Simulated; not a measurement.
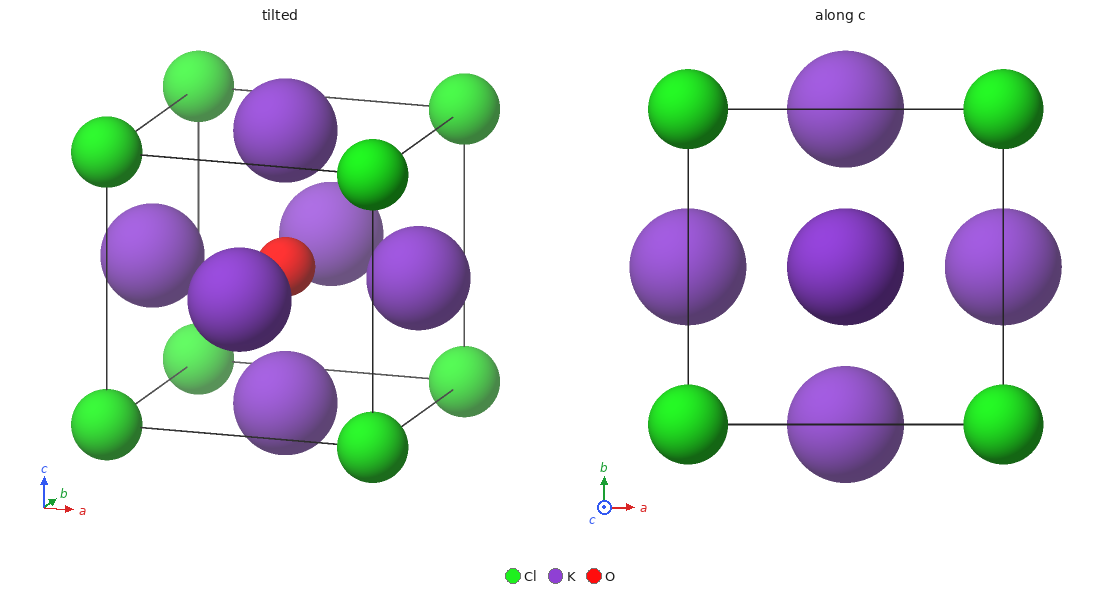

The figure gives a spheres-only picture of the atoms, viewed slightly off an axis and along the c axis. The wireframe shows the unit cell.

K$_{3}$ClO, a = 5.172 Å, b = 5.172 Å, c = 5.172 Å, α = 90.00°, β = 90.00°, γ = 90.00°. Within 0.01 Å the space group is Pm-3m (No. 221), primitive cubic: cubic antiperovskite. Starting structure: a structure listed in the Materials Project. The cell was then strained or its atoms displaced on purpose. A calculation with the program used it as input.

This one geometry was computed with an electronic-structure code (DFT, plane waves, PAW) at three levels of theory: r2SCAN, PBE and HSE06. It was relaxed with r2SCAN and then strained.

**How does the band gap change with the level of theory?**

PBE: a gap of 1.01 eV, direct; r2SCAN: a gap of 1.40 eV, direct; HSE06: a gap of 2.22 eV, direct.

**Collect the results in a table.**

| level | cutoff (eV) | k-mesh of the run's cell | gap (eV) | pressure (GPa) |
| --- | --- | --- | --- | --- |
| r2SCAN | 500 | 6×6×6 | 1.40 | -0.4 |
| PBE | 420 | 6×6×6 | 1.01 | 0.6 |
| HSE06 | 420 | 4×4×4 | 2.22 | -0.1 |

Gaps are taken on the k-mesh, the band path or extra points of each run.

Wall-clock times with 5 atoms in the input: PBE single point, 3.3 s; r2SCAN single point, 7.7 s; HSE06 single point, 49 s. They ran on 4 threads of Intel Xeon 6975P-C (Granite Rapids). The times give a sense of scale, and aren't a controlled comparison. The hosts were shared, and the program was a development build.
